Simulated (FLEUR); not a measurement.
**A series of single points on VO2**

System: VO2 (6 atoms in the cell).
Method: Kohn-Sham DFT of a periodic cell, LDA, all-electron, spin-polarised (FLEUR MaX-R8.1 (later development tree)).

The 5 runs differ only in the geometry, by an even scaling of the cell at fixed fractional positions. The structure derives from a Materials Project entry.

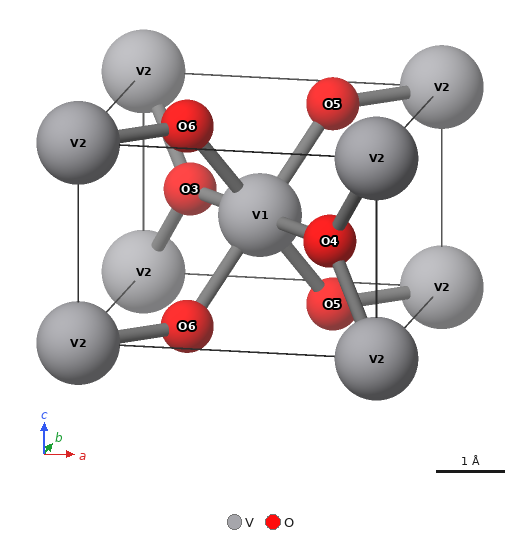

Figure 1. The structure of run 3 (ball-and-stick view of the cell of the calculation, seen slightly off an axis; atoms are numbered from 1 in the order of the input).

## Input of run 3
```
<?xml version="1.0" encoding="UTF-8" standalone="no"?>
<fleurInput fleurInputVersion="0.39">
   <comment>
      VO2                                                                                                 
   </comment>
   <calculationSetup>
      <cutoffs Kmax="5.33" Gmax="16.5" GmaxXC="16.5" numbands="0"/>
      <scfLoop itmax="60" minDistance="0.00001" maxIterBroyd="15" imix="Anderson" alpha="0.05" precondParam="0.0" spinf="2.0" sdNocoIR="T"/>
      <coreElectrons ctail="T" frcor="F" kcrel="0" coretail_lmax="0"/>
      <xcFunctional name="vwn" relativisticCorrections="F"/>
      <magnetism jspins="2"/>
      <soc l_soc="F" theta="0.0" phi="0.0" spav="F"/>
      <expertModes spex="0" secvar="F"/>
      <geometryOptimization l_f="F" forcealpha="1.0" forcemix="BFGS" epsdisp="0.00001" epsforce="0.00001"/>
      <ldaU l_linMix="F" mixParam="0.05" spinf="1.0"/>
   </calculationSetup>
   <cell>
      <bzIntegration valenceElectrons="50.0" mode="hist" fermiSmearingEnergy="0.00183747">
         <kPointListSelection listName="default-1"/>
         <!-- k-points included here -->
         <xi:include xmlns:xi="http://www.w3.org/2001/XInclude" href="kpts.xml"> </xi:include>
      </bzIntegration>
      <!-- symmetry operations included here -->
      <xi:include xmlns:xi="http://www.w3.org/2001/XInclude" href="sym.xml"> </xi:include>
      <bulkLattice scale="1.0000000000">
         <bravaisMatrix>
            <row-1>    8.5173774540429346     0.0000000000000000     0.0000000000000000</row-1>
            <row-2>    0.0000000000000000     8.5173774540429346     0.0000000000000000</row-2>
            <row-3>    0.0000000000000000     0.0000000000000000     5.7531767000384697</row-3>
         </bravaisMatrix>
      </bulkLattice>
   </cell>
   <atomSpecies>
      <species name="Vanadium (2.001" element="V" atomicNumber="23">
         <mtSphere radius="1.84" gridPoints="625" logIncrement="0.019"/>
         <atomicCutoffs lmax="8" lnonsphr="6"/>
         <electronConfig flipSpins="F">
            <coreConfig>(1s1/2) (2s1/2) (2p1/2) (2p3/2)</coreConfig>
            <valenceConfig>(3s1/2) (3p1/2) (3p3/2) (4s1/2) (3d3/2) (3d5/2)</valenceConfig>
            <stateOccupation state="(3d3/2)" spinUp="0.7005" spinDown="0.4995"/>
            <stateOccupation state="(3d5/2)" spinUp="1.8" spinDown="0.0"/>
         </electronConfig>
         <energyParameters s="4" p="4" d="3" f="4"/>
         <lo type="SCLO" l="0" n="3" eDeriv="0"/>
         <lo type="SCLO" l="1" n="3" eDeriv="0"/>
         <lo type="SCLO" l="1" n="3" eDeriv="1"/>
         <lo type="SCLO" l="2" n="3" eDeriv="2"/>
         <lo type="SCLO" l="3" n="4" eDeriv="2"/>
      </species>
      <species name="Oxygen (O)" element="O" atomicNumber="8">
         <mtSphere radius="1.4" gridPoints="481" logIncrement="0.022"/>
         <atomicCutoffs lmax="8" lnonsphr="6"/>
         <electronConfig flipSpins="F">
            <coreConfig>(1s1/2)</coreConfig>
            <valenceConfig>(2s1/2) (2p1/2) (2p3/2)</valenceConfig>
            <stateOccupation state="(2p1/2)" spinUp="0.666667" spinDown="0.666667"/>
            <stateOccupation state="(2p3/2)" spinUp="1.333333" spinDown="1.333333"/>
         </electronConfig>
         <energyParameters s="2" p="2" d="3" f="4"/>
         <lo type="SCLO" l="0" n="2" eDeriv="2"/>
         <lo type="SCLO" l="1" n="2" eDeriv="2"/>
         <lo type="SCLO" l="2" n="3" eDeriv="2"/>
      </species>
   </atomSpecies>
   <atomGroups>
      <atomGroup species="Vanadium (2.001">
         <relPos label="                   1">1.000/2.000 1.000/2.000 1.000/2.000</relPos>
         <relPos label="                   2">.0000000000 .0000000000 .0000000000</relPos>
         <force calculate="T" relaxXYZ="TTT"/>
      </atomGroup>
      <atomGroup species="Oxygen (O)">
         <relPos label="                   3">.2003580000 -.2003580000 1.000/2.000</relPos>
         <relPos label="                   4">-.2003580000 .2003580000 1.000/2.000</relPos>
         <relPos label="                   5">-.2996420000 -.2996420000 .0000000000</relPos>
         <relPos label="                   6">.2996420000 .2996420000 .0000000000</relPos>
         <force calculate="T" relaxXYZ="TTT"/>
      </atomGroup>
   </atomGroups>
   <output dos="F" band="F" slice="F">
      <checks vchk="F" cdinf="F"/>
      <bandDOS minEnergy="-.5*Htr" maxEnergy="0.5*Htr" sigma="0.015" storeEVData="T"/>
      <vacuumDOS vacdos="F" integ="F" star="F" nstars="0" locx1="0.0" locy1="0.0" locx2="0.0" locy2="0.0" nstm="0" tworkf="0.0"/>
      <unfoldingBand unfoldBand="F" supercellX="1" supercellY="1" supercellZ="1"/>
      <plotting iplot="0" polar="F">
         <plot TwoD="T" vec1="  1.0  0.0  0.0" vec2="  0.0  1.0  0.0" vec3="  0.0  0.0  1.0" zero="  0.0  0.0  0.0" file="plot"/>
      </plotting>
      <chargeDensitySlicing numkpt="0" minEigenval="0.0" maxEigenval="0.0" nnne="0" pallst="F"/>
      <specialOutput eonly="F"/>
      <moessbauerParams electricFieldGradient="T" isomerShift="T" coreHyperfine="T" valenceHyperfine="T"/>
      <magneticCircularDichroism mcd="F" energyLo="-10.0" energyUp="0.0"/>
   </output>
  <!-- We include the file relax.xml here to enable relaxations (see documentation) -->
  <xi:include xmlns:xi="http://www.w3.org/2001/XInclude" href="relax.xml"> <xi:fallback/> </xi:include>
</fleurInput>
```

Command:
```bash
inpgen -f crystal.txt -profile fastHighL; fleur_MPI
```

Run 2 has the same physical settings and fractional positions; its lattice vectors (Å) are:
```
   4.446286    0.000000    0.000000
   0.000000    4.446286    0.000000
   0.000000    0.000000    3.003304
```

## Results, with one run withheld

| run | volume per atom (Å³) | free energy per atom, from the lowest run given (meV) |
| --- | --- | --- |
| 1 | 9.689 | 0.00 |
| 2 | 9.896 | ? |
| 3 | 10.308 | 64.63 |
| 4 | 10.720 | 131.96 |
| 5 | 10.926 | 171.31 |

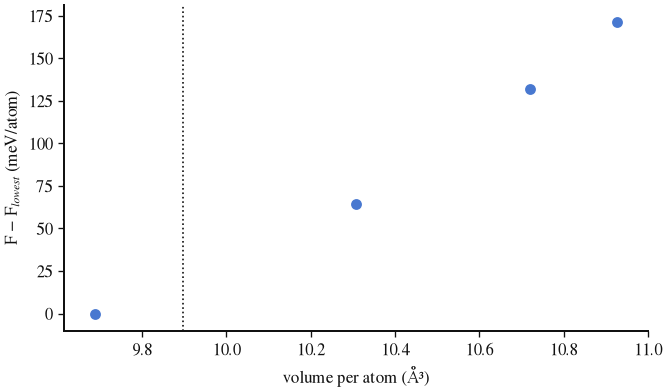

Figure 2. Free energy per atom of the runs given; the dotted line marks run 2.

Fit the runs given and predict run 2.

A quadratic polynomial in V^(−2/3) (the Birch–Murnaghan form), fitted to the 4 runs given, misses them by at most 0.05 meV per atom. With x = V^(−2/3) − 0.20998 Å⁻², it reads F = 77.112 − 11237 x + 3.5459e+05 x² (meV per atom). At run 2 it gives 16.01 meV per atom, and the run itself gives 15.83. The fit has no minimum inside this range.

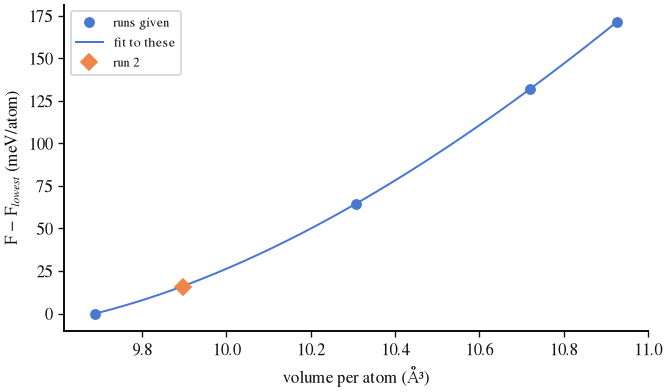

Figure 3. The fit and the withheld run.

## Output (run 2)
```
Welcome to FLEUR        (www.flapw.de)
      MaX-Release 8.1          (www.max-centre.eu)

 ========== k-point set info ==========
 Selected k-point list: default-1
 k-point list type: mesh
 6 x 6 x 9
 Number of k points: 50

 ------------Calculation Setup---------------------------
 Number of MPI-tasks      :            1
 Number of PE/node        :            1
 Number of OMP-threads    :            1
 Most efficient MPI parallelization for:
           1           2           5          10          25          50
 Additional eigenvalue parallelization possible
 Number of basis functions:         1250
 Approximate size of matrices (H+S) per k-point:         0.023 GB
 --------------------------------------------------------

 Iteration:     1   Distance:      37.14677785 me/bohr^3

 Iteration:     2   Distance:      30.18258500 me/bohr^3

 Iteration:     3   Distance:      14.18630446 me/bohr^3

 Iteration:     4   Distance:       9.19457880 me/bohr^3

 Iteration:     5   Distance:      11.37622092 me/bohr^3

 Iteration:     6   Distance:       4.14863550 me/bohr^3

 Iteration:     7   Distance:       1.71432432 me/bohr^3

 Iteration:     8   Distance:       1.00706485 me/bohr^3

 Iteration:     9   Distance:       0.36453514 me/bohr^3

 Iteration:    10   Distance:       0.26992834 me/bohr^3

 Iteration:    11   Distance:       0.10727155 me/bohr^3

 Iteration:    12   Distance:       0.10911125 me/bohr^3

 Iteration:    13   Distance:       0.02005149 me/bohr^3

 Iteration:    14   Distance:       0.01400419 me/bohr^3

 Iteration:    15   Distance:       0.00544164 me/bohr^3

 Iteration:    16   Distance:       0.00394204 me/bohr^3

 Iteration:    17   Distance:       0.00176975 me/bohr^3

 Iteration:    18   Distance:       0.00083181 me/bohr^3

 Iteration:    19   Distance:       0.00025669 me/bohr^3

 Iteration:    20   Distance:       0.00029056 me/bohr^3

 Iteration:    21   Distance:       0.00010252 me/bohr^3

 Iteration:    22   Distance:       0.00001432 me/bohr^3

 Iteration:    23   Distance:       0.00000341 me/bohr^3

 ********************************************************************
 Run finished successfully
 Stop message:
   all done
 ********************************************************************
```

Cost: 5 timed runs behind this (LDA equation of state; inputs of 6 atoms) took 20 to 30 min of wall time each (median 25 min), on one thread of Arm Neoverse V1. The hosts were shared with other jobs.
